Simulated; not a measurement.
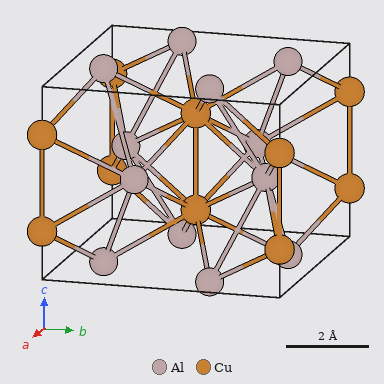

View slightly off an axis, drawn as a ball-and-stick model. The box is the conventional unit cell; atoms on or close to its faces, edges and corners are drawn wherever they repeat. Cell: a = 6.05 Å, b = 6.05 Å, c = 4.88 Å, α = 90.00°, β = 90.00°, γ = 90.00°.

The cell started as a structure as deposited in the Crystallography Open Database. Earlier steps of the study, as a rule a relaxation of our own, may have changed the cell and positions, so they can lie some per cent off the listed ones. It went into a calculation with the program.

### What can be read from this drawing?

The material is Al$_{2}$Cu. It is body-centred tetragonal, space group I4/mcm (No. 140). One cell contains 8 Al, 4 Cu, 12 atoms in all. Neighbours within bonding distance: Al 7 and Cu 10.

Method used: DFT PBE, scalar-relativistic, plane waves, PAW. It ran with plane-wave cutoff 420 eV, k-points about 0.17 Å⁻¹ apart, Gaussian smearing of 0.1 eV, no spin polarisation.

### Predict the gap.

No gap: in this calculation bands cross the Fermi level.

### What does a Bader analysis give?

Al +0.83 e; Cu -1.67 e.

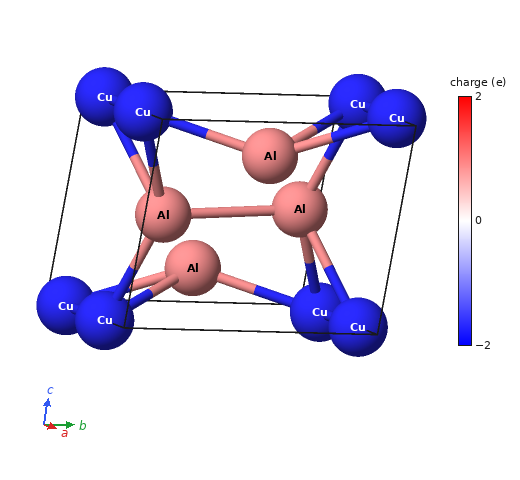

The atoms coloured by those charges. The run's cell of 6 atoms is drawn in a reduced setting, so axes and origin can differ from the first picture.

### Are forces and stress small enough to call this relaxed?

Yes. All forces vanish to within 0.01 eV/Å. The pressure is 0.0 GPa, close to zero.

Cost: the PBE single point behind this (6 atoms in its input) took 87 s (wall time) on one thread of Intel Xeon Platinum 8488C (Sapphire Rapids), with a peak memory of 0.66 GiB. Launch command: `dft run input.yaml --threads 1 --pin off --max-ram 2560MiB --backend cpu --events-out ev --progress --plain --runs-dir out`. The host was shared, and the program was a development build.
